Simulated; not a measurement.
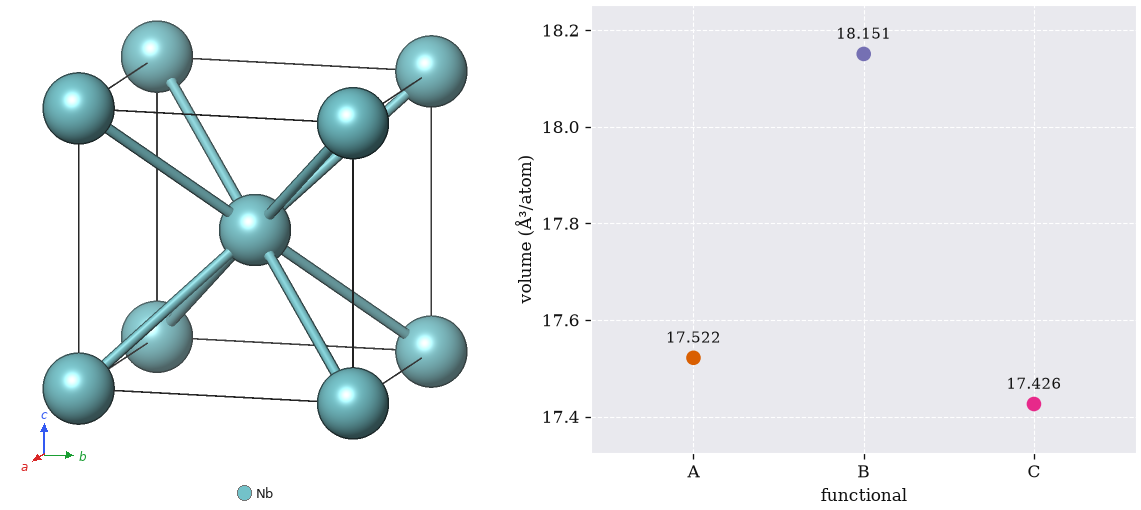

Plotted: volume by functional for Nb, space group Im-3m (No. 229). The labels are replaced by letters. In alphabetical order the cases are: PBE; PBE+D3(BJ); PBEsol. The conventional cell is drawn beside the plot.

Structure:
```
Nb
1.0
    -1.66395    1.66395    1.66395
     1.66395   -1.66395    1.66395
     1.66395    1.66395   -1.66395
Nb
1
Direct
  0.00000 0.00000 0.00000
```

Method: volume and cell lengths of one structure relaxed by several density functionals; plane waves with PAW datasets, Γ-centred k mesh. All runs: no spin polarisation.

- occupations: Gaussian
- smearing width: 0.1 eV

The space group named is that of the starting cell.

Which letter stands for which functional?

A: PBEsol (17.5 Å³/atom); B: PBE (18.2 Å³/atom); C: PBE+D3(BJ) (17.4 Å³/atom).

Timing: 3 of the runs behind this needed 5.7 to 10 s of wall time each, on one thread of Arm Neoverse V2 or Intel Xeon 6975P-C (Granite Rapids). The hosts were shared with other jobs. The program was a development build.
